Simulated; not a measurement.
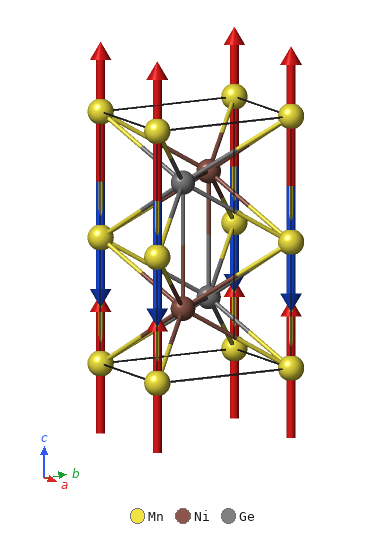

A ball-and-stick picture of a crystal structure, seen slightly off an axis. Thin lines show the simulation cell, with boundary atoms drawn in all their periodic places. Arrows are the site magnetic moments above 0.25 μB; longer means larger, and red and blue are up and down (without spin-orbit coupling the axis itself is arbitrary).

This is the state reached for MnNiGe. Theory: DFT PBE, scalar-relativistic, plane waves, PAW. Numerical settings: cutoff 420 eV, 12×12×8 k-mesh, Gaussian smearing of 0.1 eV, collinear spins.

**Name the magnetic order and give the moments.**

Antiferromagnetic (within this cell). Site moments: 1 Mn +3.1 μB and 1 Mn −3.1 μB. The net spin moment of the whole cell is 0.0 μB.

Provenance: a structure listed in the Materials Project. Earlier steps of the study may have refined or changed the cell and positions. The program was used for an electronic-structure calculation on it.

A run of the PBE single point behind this (6 atoms in its input) took 4.5 min of wall time on one thread of Arm Neoverse V2, with a peak memory of 1.2 GiB. The host was shared with other jobs. The program was a development build.
